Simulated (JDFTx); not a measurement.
Single-point calculation at one volume of an equation of state, with input and output: Ta3N

The run: single-point calculation at one volume of an equation of state of Ta3N (4 atoms in the cell). Method and program: Kohn-Sham DFT of a periodic cell, PBEsol, PseudoDojo-SR-PBEsol-0.4.1-standard, no spin polarisation (JDFTx 1.7.0 (patched build)).

The structure derives from a Materials Project entry. It belongs to a series of runs on one base structure; here: volume scaled by 1.02.

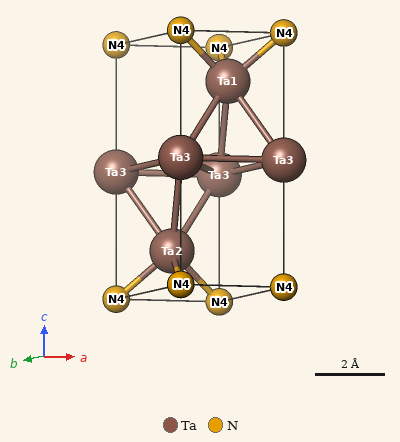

Figure 1. The structure (ball-and-stick view of the cell of the calculation, seen at an oblique angle; atoms are numbered from 1 in the order of the input). An atom can appear more than once, as a periodic image.

**The input**
```
lattice \
    5.7680214941    -2.8840107472     0.0000000000 \
    0.0000000000     4.9952531434     0.0000000000 \
    0.0000000000     0.0000000000    14.3127236358
coords-type Lattice
ion Ta     0.6666666667     0.3333333333     0.8260700000 1
ion Ta     0.3333333333     0.6666666667     0.1739300000 1
ion Ta     0.0000000000     0.0000000000     0.5000000000 1
ion N      0.0000000000     0.0000000000     0.0000000000 1

ion-species pseudo/Ta.upf
ion-species pseudo/N.upf
elec-cutoff 42 336
elec-ex-corr gga-PBEsol
kpoint-folding 10 10 4
elec-smearing Fermi 0.0018374661
elec-n-bands 30
electronic-SCF nIterations 100 energyDiffThreshold 1e-09
electronic-minimize nIterations 30 energyDiffThreshold 1e-7
forces-output-coords Cartesian

dump-name run.$VAR
dump End Ecomponents EigStats BandEigs Kpoints Forces Stress
```

Run on 1 thread of Intel Xeon (Granite Rapids), 32 GiB of memory available, shared host.

Launched with:
```bash
jdftx -c 1 -i Ta3N.in -o Ta3N.out
```

**Log**
```
*************** JDFTx 1.7.0 (patched build) ***************

Input parsed successfully to the following command list (including defaults):
[... the input with its defaults ...]

---------- Setting up symmetries ----------

Found 24 point-group symmetries of the bravais lattice
Found 12 space-group symmetries with basis
Applied RMS atom displacement 2.35479e-10 bohrs to make symmetries exact.

---------- Initializing the Grid ----------
R =
[      5.76802     -2.88401            0  ]
[            0      4.99525            0  ]
[            0            0      14.3127  ]
unit cell volume = 412.389
G =
[    1.08931   0.628916         -0  ]
[          0    1.25783          0  ]
[          0         -0   0.438993  ]
Minimum fftbox size, Smin = [  48  48  120  ]
Chosen fftbox size, S = [  48  48  120  ]

---------- Initializing tighter grid for wavefunction operations ----------
R =
[      5.76802     -2.88401            0  ]
[            0      4.99525            0  ]
[            0            0      14.3127  ]
unit cell volume = 412.389
G =
[    1.08931   0.628916         -0  ]
[          0    1.25783          0  ]
[          0         -0   0.438993  ]
Minimum fftbox size, Smin = [  36  36  84  ]
Chosen fftbox size, S = [  36  36  84  ]

---------- Exchange Correlation functional ----------
Initalized PBEsol GGA exchange.
Initalized PBEsol GGA correlation.

---------- Setting up pseudopotentials ----------
Width of ionic core gaussian charges (only for fluid interactions / plotting) set to 0

Reading pseudopotential file 'pseudo/Ta.upf':
  'Ta' pseudopotential, 'PBESOL' functional
  Generated using ONCVPSP code by D. R. Hamann
  13 valence electrons, 4 orbitals, 8 projectors, 1001 radial grid points, with lMax = 3
    5S    l: 0   occupation:  2.0   eigenvalue: -2.683866
    5P    l: 1   occupation:  6.0   eigenvalue: -1.448529
    5D    l: 2   occupation:  3.0   eigenvalue: -0.133056
    6S    l: 0   occupation:  2.0   eigenvalue: -0.201047
  Core radius for overlap checks: 2.22 bohrs.

Reading pseudopotential file 'pseudo/N.upf':
  'N' pseudopotential, 'PBESOL' functional
  Generated using ONCVPSP code by D. R. Hamann
  5 valence electrons, 2 orbitals, 4 projectors, 1001 radial grid points, with lMax = 1
    2S    l: 0   occupation:  2.0   eigenvalue: -0.678237
    2P    l: 1   occupation:  3.0   eigenvalue: -0.258576
  Core radius for overlap checks: 1.31 bohrs.

Initialized 2 species with 4 total atoms.

Folded 1 k-points by 10x10x4 to 400 k-points.

---------- Setting up k-points, bands, fillings ----------
Reduced to 50 k-points under symmetry.
Computing the number of bands and number of electrons
Calculating initial fillings.
nElectrons:  44.000000   nBands: 30   nStates: 50

----- Setting up reduced wavefunction bases (one per k-point) -----
average nbasis = 5361.268 , ideal nbasis = 5361.355

---------- Setting up ewald sum ----------
Optimum gaussian width for ewald sums = 2.356870 bohr.
Real space sum over 1183 unit cells with max indices [  6  6  3  ]
Reciprocal space sum over 2783 terms with max indices [  5  5  11  ]

---------- Allocating electronic variables ----------
Initializing wave functions:  linear combination of atomic orbitals
Ta pseudo-atom occupations:   s ( 2 2 )  p ( 6 )  d ( 3 )
N pseudo-atom occupations:   s ( 2 )  p ( 3 )
	FillingsUpdate:  mu: +0.684507133  nElectrons: 44.000000
LCAOMinimize: Iter:   0  F: -187.0671327674945701  |grad|_K:  4.344e-03  alpha:  1.000e+00
	FillingsUpdate:  mu: +0.699600272  nElectrons: 44.000000
LCAOMinimize: Iter:   1  F: -187.2190560385259062  |grad|_K:  1.770e-03  alpha:  2.090e-01  linmin: -8.437e-02  cgtest:  3.203e-01
	FillingsUpdate:  mu: +0.691957574  nElectrons: 44.000000
[... 12 lines of inner loops ...]
LCAOMinimize: Iter:   8  F: -187.2309326685926578  |grad|_K:  1.731e-06  alpha:  1.624e-01  linmin: -4.882e-04  cgtest:  1.387e-02
	FillingsUpdate:  mu: +0.695025929  nElectrons: 44.000000
LCAOMinimize: Iter:   9  F: -187.2309326930605664  |grad|_K:  4.953e-07  alpha:  2.667e-01  linmin:  3.482e-04  cgtest: -3.490e-03
LCAOMinimize: Converged (|Delta F|<1.000000e-06 for 2 iters).

-------- Electronic minimization -----------
Will mix electronic density at each iteration.
	FillingsUpdate:  mu: +0.695025929  nElectrons: 44.000000
	FillingsUpdate:  mu: +0.679253290  nElectrons: 44.000000
SCF: Cycle:  0   F: -187.392583138397299   dF: -1.617e-01   |Residual|: 1.402e-01   |deigs|: 1.097e-02
	FillingsUpdate:  mu: +0.672001742  nElectrons: 44.000000
SCF: Cycle:  1   F: -187.403038637617129   dF: -1.046e-02   |Residual|: 6.677e-02   |deigs|: 1.577e-02
	FillingsUpdate:  mu: +0.666168692  nElectrons: 44.000000
SCF: Cycle:  2   F: -187.406058558974536   dF: -3.020e-03   |Residual|: 1.451e-02   |deigs|: 1.298e-02
	FillingsUpdate:  mu: +0.665704674  nElectrons: 44.000000
SCF: Cycle:  3   F: -187.406139995777039   dF: -8.144e-05   |Residual|: 7.199e-03   |deigs|: 9.080e-04
	FillingsUpdate:  mu: +0.666034029  nElectrons: 44.000000
SCF: Cycle:  4   F: -187.406084882951546   dF: +5.511e-05   |Residual|: 3.398e-03   |deigs|: 1.058e-03
	FillingsUpdate:  mu: +0.666034163  nElectrons: 44.000000
SCF: Cycle:  5   F: -187.406195929693268   dF: -1.110e-04   |Residual|: 1.239e-03   |deigs|: 3.831e-04
	FillingsUpdate:  mu: +0.665874431  nElectrons: 44.000000
SCF: Cycle:  6   F: -187.406197538365461   dF: -1.609e-06   |Residual|: 4.686e-04   |deigs|: 3.859e-04
	FillingsUpdate:  mu: +0.665913330  nElectrons: 44.000000
SCF: Cycle:  7   F: -187.406198001954351   dF: -4.636e-07   |Residual|: 1.188e-04   |deigs|: 8.265e-05
	FillingsUpdate:  mu: +0.665920803  nElectrons: 44.000000
SCF: Cycle:  8   F: -187.406198193923899   dF: -1.920e-07   |Residual|: 2.149e-05   |deigs|: 2.535e-05
	FillingsUpdate:  mu: +0.665918004  nElectrons: 44.000000
SCF: Cycle:  9   F: -187.406198285978263   dF: -9.205e-08   |Residual|: 1.904e-05   |deigs|: 1.497e-05
	FillingsUpdate:  mu: +0.665919110  nElectrons: 44.000000
SCF: Cycle: 10   F: -187.406198321010379   dF: -3.503e-08   |Residual|: 7.021e-06   |deigs|: 1.049e-05
	FillingsUpdate:  mu: +0.665919745  nElectrons: 44.000000
SCF: Cycle: 11   F: -187.406198335781454   dF: -1.477e-08   |Residual|: 3.547e-06   |deigs|: 9.038e-06
	FillingsUpdate:  mu: +0.665919562  nElectrons: 44.000000
SCF: Cycle: 12   F: -187.406198342340844   dF: -6.559e-09   |Residual|: 1.199e-06   |deigs|: 1.034e-05
	FillingsUpdate:  mu: +0.665919509  nElectrons: 44.000000
SCF: Cycle: 13   F: -187.406198344942709   dF: -2.602e-09   |Residual|: 5.841e-07   |deigs|: 9.161e-06
	FillingsUpdate:  mu: +0.665919536  nElectrons: 44.000000
SCF: Cycle: 14   F: -187.406198345833047   dF: -8.903e-10   |Residual|: 3.012e-07   |deigs|: 8.454e-06
	FillingsUpdate:  mu: +0.665919541  nElectrons: 44.000000
SCF: Cycle: 15   F: -187.406198346253348   dF: -4.203e-10   |Residual|: 5.272e-07   |deigs|: 9.996e-06
SCF: Converged (|Delta E|<1.000000e-09 for 2 iters).

Setting wave functions to eigenvectors of Hamiltonian

# Stress tensor in Cartesian coordinates [Eh/a0^3]:
[  0.000429033 -1.28832e-14            0  ]
[ -1.28832e-14  0.000429033            0  ]
[            0            0  0.000413603  ]

# Ionic positions in lattice coordinates:
ion Ta   0.666666666666667   0.333333333333333   0.826070000000000 1
ion Ta   0.333333333333333   0.666666666666667   0.173930000000000 1
ion Ta   0.000000000000000   0.000000000000000   0.500000000000000 1
ion N   0.000000000000000   0.000000000000000   0.000000000000000 1

# Forces in Cartesian coordinates:
force Ta   0.000000000000000  -0.000000000000000   0.009836307164378 1
force Ta  -0.000000000000000  -0.000000000000000  -0.009836307164376 1
force Ta   0.000000000000000   0.000000000000000   0.000000000000000 1
force N   0.000000000000000   0.000000000000000   0.000000000000000 1

# Energy components:
   Eewald =     -154.5814295418419704
       EH =       25.6396538601405837
     Eloc =     -100.4780869564809649
      Enl =       12.6560102546549036
      Exc =      -47.0635183615526458
 Exc_core =       18.2518864398148892
       KE =       58.1702237702681515
-------------------------------------
     Etot =     -187.4052605349970690
       TS =        0.0009378112562665
-------------------------------------
        F =     -187.4061983462533476

IonicMinimize: Iter:   0  F: -187.406198346253348  |grad|_K:  4.016e-03
IonicMinimize: None of the convergence criteria satisfied after 0 iterations.

#--- Lowdin population analysis ---
# oxidation-state Ta +0.395 +0.395 +0.184
# oxidation-state N -0.650

Dumping 'run.eigStats' ...
	eMin: -1.846134 at state 0 ( [ +0.000000 +0.000000 +0.000000 ] spin 0 )
	HOMO: +0.665498 at state 7 ( [ +0.000000 +0.200000 +0.000000 ] spin 0 )
	mu  : +0.665920
	LUMO: +0.665928 at state 37 ( [ +0.200000 +0.200000 +0.000000 ] spin 0 )
	eMax: +0.868891 at state 19 ( [ +0.000000 +0.500000 +0.000000 ] spin 0 )
	HOMO-LUMO gap: +0.000429
	Optical gap  : +0.009859 at state 4 ( [ +0.000000 +0.100000 +0.250000 ] spin 0 )
Done!
```

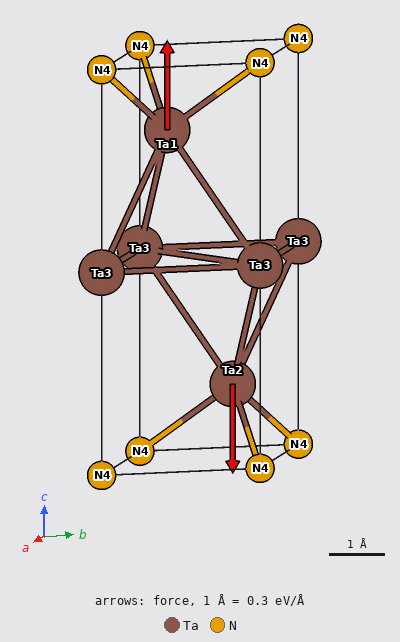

Figure 2. Forces on the atoms as red arrows (ball-and-stick view of the cell of the calculation, seen slightly off an axis; atoms are numbered from 1 in the order of the input). The largest act on Ta1, Ta2 (0.51 eV/Å). The geometry is not a stationary point of this energy.

**Key numbers**

- outcome: converged
- space group (tolerance 0.01 Å): P-3m1 (164)
- electrons treated: 44
- free energy: −5099.5824 eV
- Fermi energy: 18.121 eV
- gap on the k-point mesh: none (metallic)
- pressure: −12.47 GPa
- largest force (length of the vector): 0.506 eV/Å
- wall time: 3.9 min
- peak memory: 0.64 GiB

**Remarks**

Spin–orbit coupling is left out, which matters for Ta. The cell is under a tension of 12.5 GPa at this level, so it is not at its volume of zero pressure.
